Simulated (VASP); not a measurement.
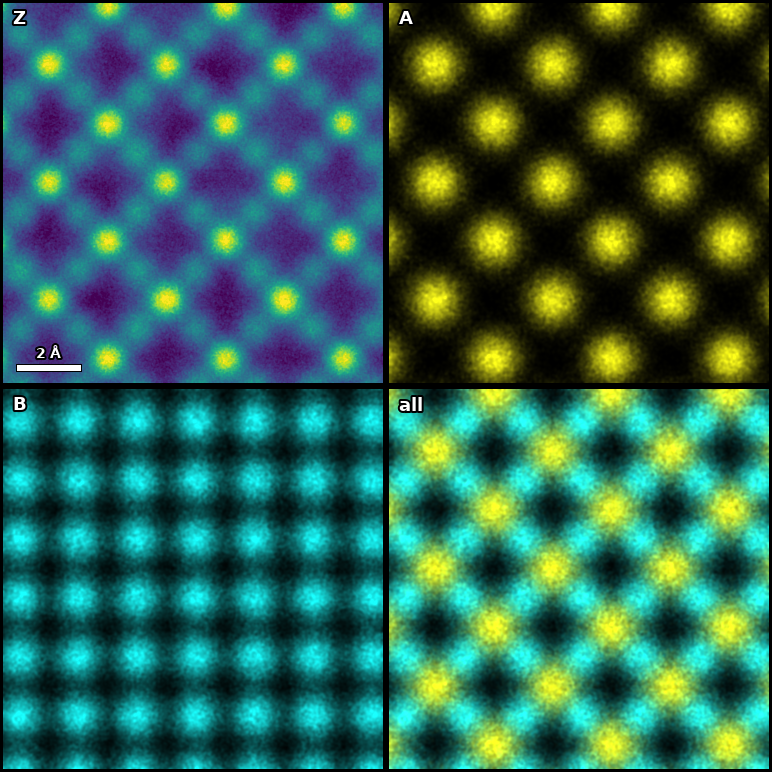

ZrV2 (Fd-3m, No. 227) along [001]. Panel Z: The image is simulated as a sum over atoms of Z^1.7, blurred by a 0.90 Å probe (no channelling). The probe carries 15 % of its weight in a tail 2.5 times as wide. The display is stretched by a gamma of 0.8; percentages refer to the linear signal. Shot noise and the speckle of an amorphous layer were added. The other panels are simulated element maps (the number of atoms of one element along the beam, blurred by 1.2 Å, with counting noise; each on its own scale, no channelling); the last overlays them. Structure used: an entry of the Crystallography Open Database, as set up for an electronic-structure calculation.

```xyz
24
Lattice="7.4300 0.0000 0.0000 0.0000 7.4300 0.0000 0.0000 0.0000 7.4300" Properties=species:S:1:pos:R:3 pbc="T T T"
Zr    1.8575    1.8575    1.8575
Zr    3.7150    0.0000    3.7150
V     2.7862    4.6437    2.7862
V     2.7862    6.5012    0.9287
V     0.9287    6.5012    2.7862
V     0.9287    4.6437    0.9287
Zr    1.8575    5.5725    5.5725
Zr    3.7150    3.7150    0.0000
V     2.7862    0.9287    6.5012
V     2.7862    2.7862    4.6437
V     0.9287    2.7862    6.5012
V     0.9287    0.9287    4.6437
Zr    5.5725    1.8575    5.5725
Zr    0.0000    0.0000    0.0000
V     6.5012    4.6437    6.5012
V     6.5012    6.5012    4.6437
V     4.6437    6.5012    6.5012
V     4.6437    4.6437    4.6437
Zr    5.5725    5.5725    1.8575
Zr    0.0000    3.7150    3.7150
V     6.5012    0.9287    2.7862
V     6.5012    2.7862    0.9287
V     4.6437    2.7862    2.7862
V     4.6437    0.9287    0.9287
```

> Which element does each lettered map show?

A: Zr, B: V. The projected cell (3.71 × 3.71 Å, 90°) holds 6 columns: 4 of V and 2 of Zr. No column is shared by two of the mapped elements.

Run time: the PBE single point behind this (6 atoms in its input) took 2.8 min of wall time on one MPI rank of Intel Xeon Platinum 8559C (Emerald Rapids). Command: `mpirun -np 1 vasp_std > vasp.out`. The host was shared with other jobs, which can slow a run.
